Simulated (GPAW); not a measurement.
Input of the run:

```python
import numpy as np
from ase import Atoms
from ase.dft.bandgap import bandgap
from ase.io import write
from ase.units import GPa
from gpaw import GPAW, PW, setup_paths
from gpaw.spinorbit import soc_eigenstates

setup_paths.insert(0, '.')

atoms = Atoms(['Au', 'Ag', 'Ag', 'Ag'],
              cell=[[4.1110932, 0.0, 0.0],
                    [0.0, 4.1110932, 0.0],
                    [0.0, 0.0, 4.1110932]],
              scaled_positions=[[0.0, 0.0, 0.0],
                                [0.5, 0.5, 0.0],
                                [0.0, 0.5, 0.5],
                                [0.5, 0.0, 0.5]],
              pbc=True)

calc = GPAW(mode=PW(600),
            xc='PBEsol',
            kpts={'size': (7, 7, 7), 'gamma': True},
            occupations={'name': 'fermi-dirac', 'width': 0.05},
            nbands=53,
            convergence={'density': 1e-05, 'energy': 1e-05},
            maxiter=150,
            txt='gpaw.txt')
atoms.calc = calc
energy = atoms.get_potential_energy()
forces = atoms.get_forces()
stress = atoms.get_stress()
calc.write('gs.gpw')
write('result.traj', atoms)
print(f'Energy: {energy:.6f} eV')
print('Forces (eV/A):')
print(forces.round(4))
print('Stress (GPa):', (stress / GPa).round(3))
print('Fermi level:', round(calc.get_fermi_level(), 4), 'eV')
print(f'Gap: {bandgap(calc)[0]:.4f} eV, direct: {bandgap(calc, direct=True)[0]:.4f} eV')

path = atoms.cell.bandpath('GXMGRX,MR', npoints=100, eps=1e-4)
bs_calc = calc.fixed_density(kpts=path, symmetry='off', nbands=73,
                             convergence={'bands': 'CBM+6.0', 'eigenstates': 1e-6}, txt='bands.txt')
bs = bs_calc.band_structure()
bs.write('bs.json')
print(f'Gap on the path: {bandgap(bs_calc)[0]:.4f} eV')

soc = soc_eigenstates(bs_calc, theta=0, phi=0)
np.savetxt('soc_bands.dat', soc.eigenvalues(), fmt='%.4f')
mesh = soc_eigenstates('gs.gpw', theta=0, phi=0)
np.savetxt('soc_mesh.dat', mesh.eigenvalues(), fmt='%.4f')
print('Fermi level with spin-orbit coupling:', round(mesh.fermi_level, 4), 'eV')
```

System: AuAg₃, space group Pm-3m (No. 221), 4 atoms in the cell.

GPAW 26.7.0; PBEsol, PAW data sets generated in the run's folder for this functional, spin-orbit coupling, no magnetisation, 7×7×7 k mesh, 600 eV cutoff, Fermi-Dirac smearing of 0.05 eV.

Predict the main features of the band structure. The path is Γ–X–M–Γ–R–X|M–R.

A metal: 6 spinor bands cross the Fermi level along this path (the two partners of a degenerate pair count as two). Bands cross the Fermi level on every line of the path. At R the nearest levels lie 0.30 eV below and 2.05 eV above the Fermi level.

Spin-orbit coupling was added after a scalar SCF, so levels and gaps hold it while energy, forces, pressure and moments don't. This program's spin-orbit splittings come out too wide for heavy elements. The cell is at −4 GPa in this functional. The cell comes from a database of computed structures, and whether it is the stable form of this composition wasn't checked.

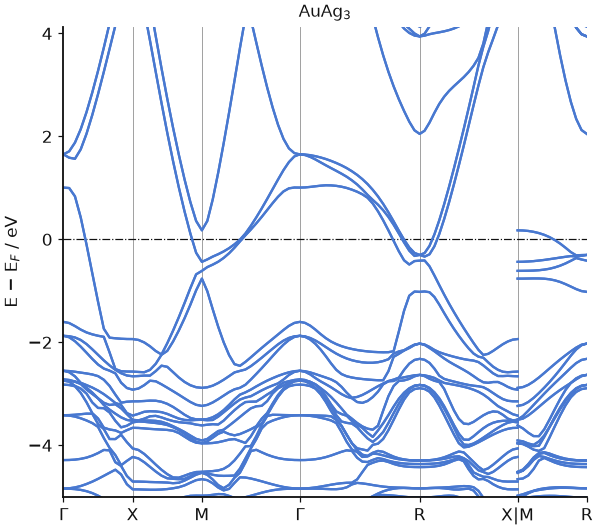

Band structure. Energies are counted from the Fermi level.

The PBEsol band structure behind this (4 atoms in its input) took 3.3 min on one thread of Intel Xeon Platinum 8259CL (Skylake/Cascade Lake). The host was shared, so the time is rough.
